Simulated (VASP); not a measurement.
AlNi

```
CELL_PARAMETERS angstrom
4.60136 0.00000 0.00000
0.00000 2.78936 0.00000
-1.35645 0.00000 3.88084
ATOMIC_POSITIONS crystal
Ni 0.00000 0.50000 0.50000
Ni 0.50000 0.00000 0.50000
Al 0.00000 0.00000 0.00000
Al 0.50000 0.50000 0.00000
```

Space group C2/m; a structure from a database of computed crystals, not necessarily the ambient phase; computed pressure about 6 GPa in this cell; spin-polarised.

Theory: Kohn-Sham DFT of a periodic cell, RPBE, VASP PAW PBE potentials, minimal (VASP).

Question: Predict the valence pseudo-density between the atoms.

Answer: Al–Ni (2.48 Å): ρ at the midpoint is about 0.31 e/Å³.
Ni–Ni (2.79 Å): the density is about 0.22 e/Å³ at the midpoint.
Al–Al (2.79 Å): ρ is about 0.22 e/Å³ halfway.

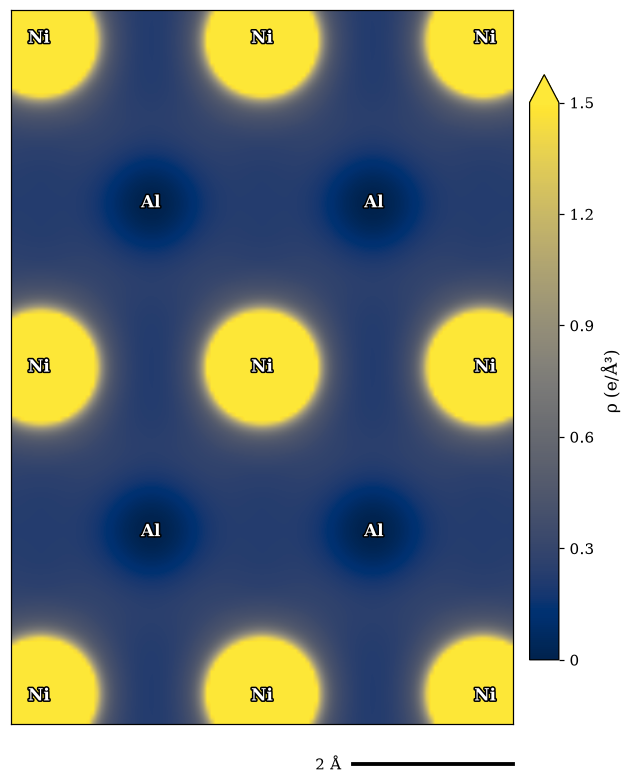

Computed valence pseudo-density on the (100) plane of the conventional cell. 

In a PAW calculation such maps are meaningful between the atoms, not at the nuclei.

Cost: the RPBE single point behind this (2 atoms in its input) took 48 s of wall time on one MPI rank of Intel Xeon 6975P-C (Granite Rapids). The command was `mpirun -np 1 vasp_std > vasp.out`. The host was shared with other jobs, which can slow a run.
